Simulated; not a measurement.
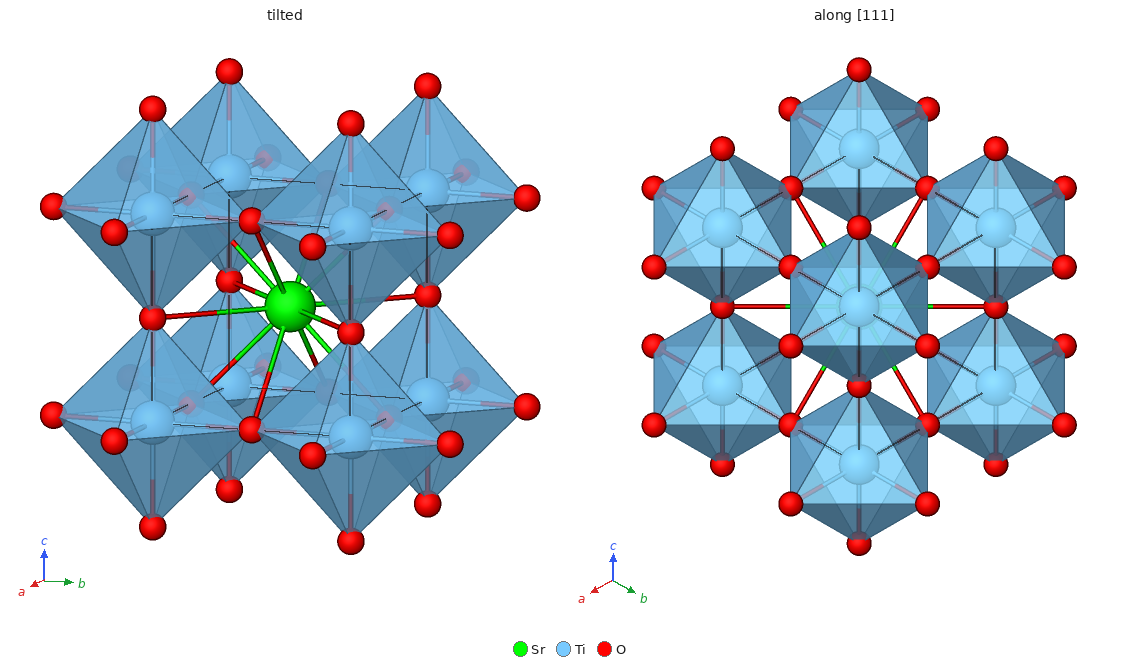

We look at a polyhedral model of the crystal slightly off an axis and along [111]. One conventional unit cell is framed, with atoms on its boundary repeated. Some atoms of the next cells are drawn as well. Cell: a = 3.891 Å, b = 3.891 Å, c = 3.891 Å, α = 90.00°, β = 90.00°, γ = 90.00°.

Its composition is SrTiO₃. Symmetry: Pm-3m (No. 221), primitive cubic lattice. Among the common structure types it is cubic perovskite. With Z = 1, the cell contains 1 Sr, 1 Ti, 3 O. The polyhedra are TiO6 octahedra; they share corners. The coordination shell of Sr holds twelve O in a cuboctahedral arrangement at about 2.8 Å. Each Ti has six O in an octahedral arrangement at about 1.9 Å. The coordination shell of O holds four Sr and two Ti in a distorted octahedral arrangement (about 2.8 Å to Sr, 1.9 Å to Ti). The bonds build a three-dimensional framework.

The cell started as a structure as deposited in the Crystallography Open Database. Relaxation method: unnamed code, DFT PBEsol, scalar-relativistic, plane waves, PAW.

A run of the PBEsol cell relaxation behind this (5 atoms in its input) took 13 s of wall time on 2 threads of Intel Xeon Platinum 8259CL (Skylake/Cascade Lake), with a peak memory of 0.45 GiB. The host was shared, and the program was a development build.
